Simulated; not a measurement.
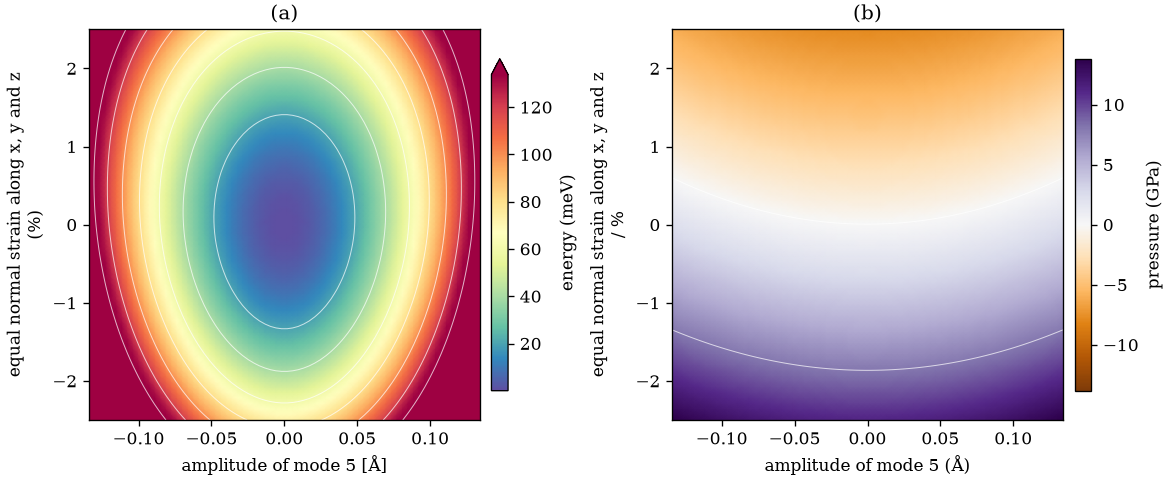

TiZn (Pm-3m, No. 221; 2 atoms in the cell). The energy is mapped over a normal mode and a strain (zone-centre modes of the 2-atom cell of this scan) (x, y and z along the cube axes). First axis: amplitude of mode 5 (234 cm⁻¹), largest displacement in the unstrained cell. Second axis: equal normal strain along x, y and z. Nothing is relaxed (the pattern is fixed in fractional coordinates). The grid has 5 × 5 points; 15 points were computed and 10 follow by symmetry. Points are written as (first, second). All energies are given in meV per cell relative to the lowest grid point. Theory: DFT r2SCAN, scalar-relativistic, plane waves, PAW. Settings: cutoff 520 eV, k-mesh 14×14×14, gaussian smearing 0.15 eV, no spin polarisation.

Panel (a) is the energy and panel (b) the computed pressure on the same grid.

The picture shows a smooth colour map with a few white contour lines, one colour for all values above the top of the scale. Between grid points the surface is interpolated.

### How does the pressure vary over the map, and what is it at the lowest grid point?

It runs from −7.9 GPa at (0.000 Å, 2.50 %) to 13.8 GPa at (−0.134 Å, −2.50 %). At the lowest grid point, (0.000 Å, 0.00 %), it is 0.0 GPa.

Run time: the run behind this (2 atoms in its input) took 6.1 min of wall time on one thread of AMD EPYC 7R43 (Zen 3). Launch command: `dft run input.yaml --threads 1 --pin off --max-ram 2048MiB --backend cpu --events-out ev --progress --plain --runs-dir out`. The host was shared with other jobs. The program was a development build.
